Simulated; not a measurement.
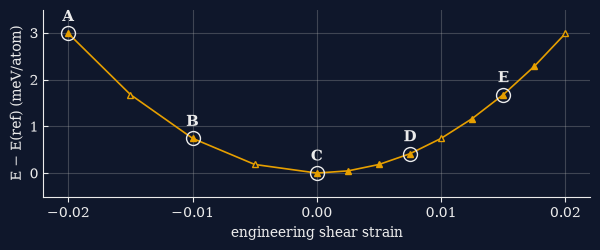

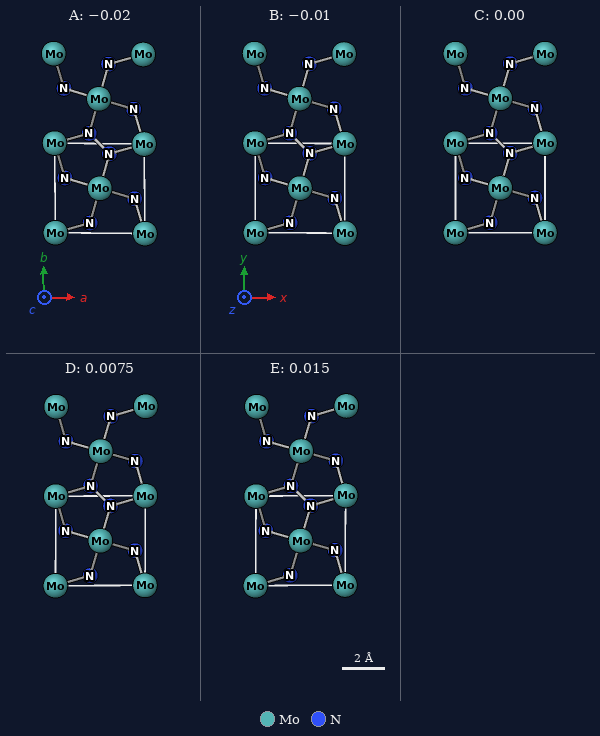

Crystalline MoN2 (P4/mbm): the cell is strained in shear in the xy plane, with the atoms kept at their fractional coordinates. x, y and z are the Cartesian axes of the input. The lettered frames are marked on the plot. Hollow markers are points alike by symmetry, not computed again. A ball-and-stick model of the cell of the calculation, repeated 1 × 2 × 2 with one cell outlined, seen along the c axis.

Theory: DFT PBE, scalar-relativistic, plane waves, PAW. (plane-wave cutoff 420 eV; k-point mesh 12 × 12 × 18; occupations gaussian; smearing width 0.15 eV; no spin polarisation). Energies (free energies at the smearing named) are counted from the relaxed crystal.

What does the scan show?

Answer. Of the computed points the lowest is at the strain 0.00, 0.00 meV/atom. At the ends of the scan the energy is 2.99 meV/atom (−0.02) and 2.99 meV/atom (0.02). The curvature at zero strain, (1/V) d²E/dε², is about 270 GPa; it is C₆₆ with clamped ions. The distortion takes the space group from P4/mbm to Cmmm. At the strain −0.02 the cell of the drawing goes γ 90.0° → 91.1°.

Cost: 9 of the runs behind this (PBE single point; inputs of 6 atoms) took 15 to 19 s of wall time each (median 15 s), on one thread of Intel Xeon 6975P-C (Granite Rapids). Launch command: `dft run input.yaml --threads 1 --pin off --max-ram 2560MiB --backend cpu --events-out ev --progress --plain --runs-dir out`. The hosts were shared, so the times are rough. The program was a development build.
